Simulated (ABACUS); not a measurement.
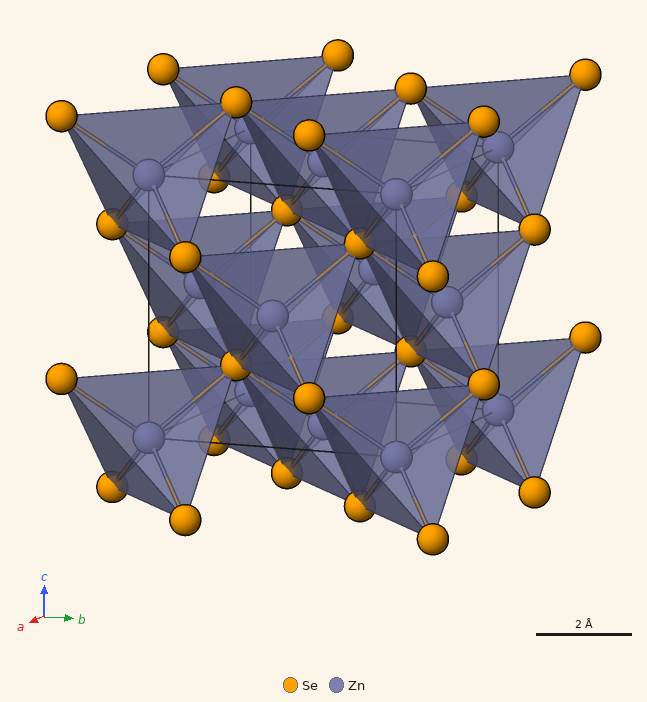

Fig. 1: The input geometry (polyhedral view of the cell 4 times as large as that of the calculation, set on its symmetry axes, seen slightly off an axis; polyhedra are completed across the faces of the cell).

# ZnSe: band-structure run (part 1 of 2)

The run: band-structure run of ZnSe (2 atoms in the cell). Method and program: Kohn-Sham DFT of a periodic cell, HLE16, SG15 ONCV 1.2 PBE, no spin polarisation (ABACUS 3.10.1).

The structure derives from an entry of the Crystallography Open Database. It belongs to a series of runs on one base structure; here: bands on the converged density.

## What the program printed
```
ABACUS v3.10.1

               Atomic-orbital Based Ab-initio Computation at UStc

 ------------------------------------------------------------------------------------

 READING GENERAL INFORMATION
                           global_out_dir = OUT.ZnSe/
                           global_in_card = INPUT
                               pseudo_dir = ./
                              orbital_dir =
                                    DSIZE = 4
                                    GSIZE = 1

 READING UNITCELL INFORMATION
                                    ntype = 2
                  lattice constant (Bohr) = 1.88973
              lattice constant (Angstrom) = 1

 READING ATOM TYPE 1
                               atom label = Se
                      L=0, number of zeta = 1
                      L=1, number of zeta = 1
                      L=2, number of zeta = 1
             number of atom for this type = 1

 READING ATOM TYPE 2
                               atom label = Zn
                      L=0, number of zeta = 1
                      L=1, number of zeta = 1
                      L=2, number of zeta = 1
             number of atom for this type = 1

                        TOTAL ATOM NUMBER = 2
DIRECT COORDINATES
    atom                   x                   y                   z     mag                  vx                  vy                  vz
taud_Se1            0.2500000000        0.2500000000        0.2500000000  0.0000        0.0000000000        0.0000000000        0.0000000000
taud_Zn1            0.0000000000        0.0000000000        0.0000000000  0.0000        0.0000000000        0.0000000000        0.0000000000

                          Volume (Bohr^3) = 307.138
                             Volume (A^3) = 45.5132

 Lattice vectors: (Cartesian coordinate: in unit of a_0)
                   +0             +2.8338             +2.8338
              +2.8338                  +0             +2.8338
              +2.8338             +2.8338                  +0
 Reciprocal vectors: (Cartesian coordinate: in unit of 2 pi/a_0)
            -0.176442           +0.176442           +0.176442
            +0.176442           -0.176442           +0.176442
            +0.176442           +0.176442           -0.176442
 The esolver type has been set to : ksdft_pw

                PAO radial cut off (Bohr) = 10

 Read in pseudopotential file is Se_ONCV_PBE-1.2.upf
                     pseudopotential type = NC
          exchange-correlation functional = PBE
                 nonlocal core correction = 0
                        valence electrons = 6
                                     lmax = 2
                           number of zeta = 0
                     number of projectors = 6
                           L of projector = 0
                           L of projector = 0
                           L of projector = 1
                           L of projector = 1
                           L of projector = 2
                           L of projector = 2
 XC functional updated to : GGA_XC_HLE16
          exchange-correlation functional = GGA_XC_HLE16
                PAO radial cut off (Bohr) = 10

 Read in pseudopotential file is Zn_ONCV_PBE-1.2.upf
                     pseudopotential type = NC
          exchange-correlation functional = PBE
                 nonlocal core correction = 0
                        valence electrons = 20
                                     lmax = 2
                           number of zeta = 0
                     number of projectors = 6
                           L of projector = 0
                           L of projector = 0
                           L of projector = 1
                           L of projector = 1
                           L of projector = 2
                           L of projector = 2
 XC functional updated to : GGA_XC_HLE16
          exchange-correlation functional = GGA_XC_HLE16
     initial pseudo atomic orbital number = 0

 SETUP THE ELECTRONS NUMBER
            electron number of element Se = 6
      total electron number of element Se = 6
            electron number of element Zn = 20
      total electron number of element Zn = 20
            AUTOSET number of electrons:  = 26
                           occupied bands = 13
                                   NBANDS = 23
                                   NLOCAL = 18

%%%%%%%%%%%%%%%%%%%%%%%%%%%%%%%%%%%%%%%%%%%%%%%%%%%%%%%%%%%%%%%%%%%%%%%%%%%%%%%%%%%%%%%%%%%%%%%%%%%%%%%%%%
 Warning: the number of valence electrons in pseudopotential > 12 for Zn: [Ar] 3d10 4s2
 Pseudopotentials with additional electrons can yield (more) accurate outcomes, but may be less efficient.
 If you're confident that your chosen pseudopotential is appropriate, you can safely ignore this warning.
%%%%%%%%%%%%%%%%%%%%%%%%%%%%%%%%%%%%%%%%%%%%%%%%%%%%%%%%%%%%%%%%%%%%%%%%%%%%%%%%%%%%%%%%%%%%%%%%%%%%%%%%%%

 SETUP THE PLANE WAVE BASIS
 energy cutoff for charge/potential (unit:Ry) = 348
            fft grid for charge/potential = [ 45, 45, 45 ]
                        fft grid division = [ 1, 1, 1 ]
        big fft grid for charge/potential = [ 45, 45, 45 ]
                                     nbxx = 91125
                                     nrxx = 91125

 SETUP PLANE WAVES FOR CHARGE/POTENTIAL
                    number of plane waves = 33775
                         number of sticks = 1381

 PARALLEL PW FOR CHARGE/POTENTIAL
     PROC   COLUMNS(POT)             PW
        1           1381          33775
 --------------- sum -------------------
        1           1381          33775
                            number of |g| = 339
                                  max |g| = 31.4741
                                  min |g| = 0

----------- Double Check Mixing Parameters Begin ------------
mixing_type: broyden
mixing_beta: 0.7
mixing_gg0: 1
mixing_gg0_min: 0.1
mixing_ndim: 8
----------- Double Check Mixing Parameters End ------------

 SETUP K-POINTS
                                    nspin = 1
                                   nkstot = 102
K-POINTS DIRECT COORDINATES
 KPOINTS    DIRECT_X    DIRECT_Y    DIRECT_Z  WEIGHT
       1  0.00000000  0.00000000  0.00000000  1.0000
       2  0.05000000  0.00000000  0.05000000  1.0000
       3  0.10000000  0.00000000  0.10000000  1.0000
       4  0.15000000  0.00000000  0.15000000  1.0000
       5  0.20000000  0.00000000  0.20000000  1.0000
       6  0.25000000  0.00000000  0.25000000  1.0000
       7  0.30000000  0.00000000  0.30000000  1.0000
       8  0.35000000  0.00000000  0.35000000  1.0000
       9  0.40000000  0.00000000  0.40000000  1.0000
      10  0.45000000  0.00000000  0.45000000  1.0000
      11  0.50000000  0.00000000  0.50000000  1.0000
      12  0.50000000  0.02500000  0.52500000  1.0000
      13  0.50000000  0.05000000  0.55000000  1.0000
      14  0.50000000  0.07500000  0.57500000  1.0000
      15  0.50000000  0.10000000  0.60000000  1.0000
      16  0.50000000  0.12500000  0.62500000  1.0000
      17  0.50000000  0.15000000  0.65000000  1.0000
      18  0.50000000  0.17500000  0.67500000  1.0000
      19  0.50000000  0.20000000  0.70000000  1.0000
      20  0.50000000  0.22500000  0.72500000  1.0000
      21  0.50000000  0.25000000  0.75000000  1.0000
      22  0.48750000  0.26250000  0.75000000  1.0000
      23  0.47500000  0.27500000  0.75000000  1.0000
      24  0.46250000  0.28750000  0.75000000  1.0000
      25  0.45000000  0.30000000  0.75000000  1.0000
      26  0.43750000  0.31250000  0.75000000  1.0000
      27  0.42500000  0.32500000  0.75000000  1.0000
      28  0.41250000  0.33750000  0.75000000  1.0000
      29  0.40000000  0.35000000  0.75000000  1.0000
      30  0.38750000  0.36250000  0.75000000  1.0000
[... 72 further k points ...]

           k-point number in this process = 26
       minimum distributed K point number = 25

[... K-POINTS CARTESIAN COORDINATES: 26 rows ...]

[... K-POINTS DIRECT COORDINATES: 26 rows ...]

 SETUP PLANE WAVES FOR WAVE FUNCTIONS
     energy cutoff for wavefunc (unit:Ry) = 87
              fft grid for wave functions = [ 45, 45, 45 ]
                    number of plane waves = 5065
                         number of sticks = 385

 PARALLEL PW FOR WAVE FUNCTIONS
     PROC   COLUMNS(POT)             PW
        1            385           5065
 --------------- sum -------------------
        1            385           5065

 SETUP NONLOCAL PSEUDOPOTENTIALS IN PLANE WAVE BASIS
 Se non-local projectors:
 projector 1 L=0
 projector 2 L=0
 projector 3 L=1
 projector 4 L=1
 projector 5 L=2
 projector 6 L=2
 Zn non-local projectors:
 projector 1 L=0
 projector 2 L=0
 projector 3 L=1
 projector 4 L=1
 projector 5 L=2
 projector 6 L=2
      TOTAL NUMBER OF NONLOCAL PROJECTORS = 36

 Init Non-Local PseudoPotential table :
 Init Non-Local-Pseudopotential done.

                                     npwx = 4279

 -------------------------------------------
 NONSELF-CONSISTENT
 -------------------------------------------
                                 init_chg = file
 try to read charge from file
 Read in the charge density: OUT.ZnSe//ZnSe-CHARGE-DENSITY.restart

 PW ALGORITHM --------------- ION=   1  ELEC=   1--------------------------------

 k(1/102) Iter steps (avg)=12 threshold=1e-07
 k(2/102) Iter steps (avg)=12 threshold=1e-07
 k(3/102) Iter steps (avg)=12 threshold=1e-07
 k(4/102) Iter steps (avg)=13 threshold=1e-07
 k(5/102) Iter steps (avg)=13 threshold=1e-07
 k(6/102) Iter steps (avg)=14 threshold=1e-07
 k(7/102) Iter steps (avg)=15 threshold=1e-07
 k(8/102) Iter steps (avg)=20 threshold=1e-07
 k(9/102) Iter steps (avg)=18 threshold=1e-07
 k(10/102) Iter steps (avg)=16 threshold=1e-07
 k(11/102) Iter steps (avg)=15 threshold=1e-07
 k(12/102) Iter steps (avg)=14 threshold=1e-07
 k(13/102) Iter steps (avg)=15 threshold=1e-07
 k(14/102) Iter steps (avg)=16 threshold=1e-07
 k(15/102) Iter steps (avg)=18 threshold=1e-07
 k(16/102) Iter steps (avg)=19 threshold=1e-07
 k(17/102) Iter steps (avg)=19 threshold=1e-07
 k(18/102) Iter steps (avg)=17 threshold=1e-07
 k(19/102) Iter steps (avg)=20 threshold=1e-07
 k(20/102) Iter steps (avg)=22 threshold=1e-07
 k(21/102) Iter steps (avg)=22 threshold=1e-07
 k(22/102) Iter steps (avg)=22 threshold=1e-07
 k(23/102) Iter steps (avg)=22 threshold=1e-07
 k(24/102) Iter steps (avg)=18 threshold=1e-07
 k(25/102) Iter steps (avg)=19 threshold=1e-07
 k(26/102) Iter steps (avg)=18 threshold=1e-07
[... levels at 26 k points of this process ...]

 Density error is 0.00000000000
                          Error Threshold = 1.00000000000e-07
----------------------------------------------------------
     Energy           Rydberg                 eV
```

Hardware: the ABACUS run behind this (2 atoms in its input, one SCF iteration) on 4 MPI ranks of Intel Xeon Platinum 8375C (Ice Lake). Launch command: `OMP_NUM_THREADS=1 mpirun -np 4 abacus > log`.
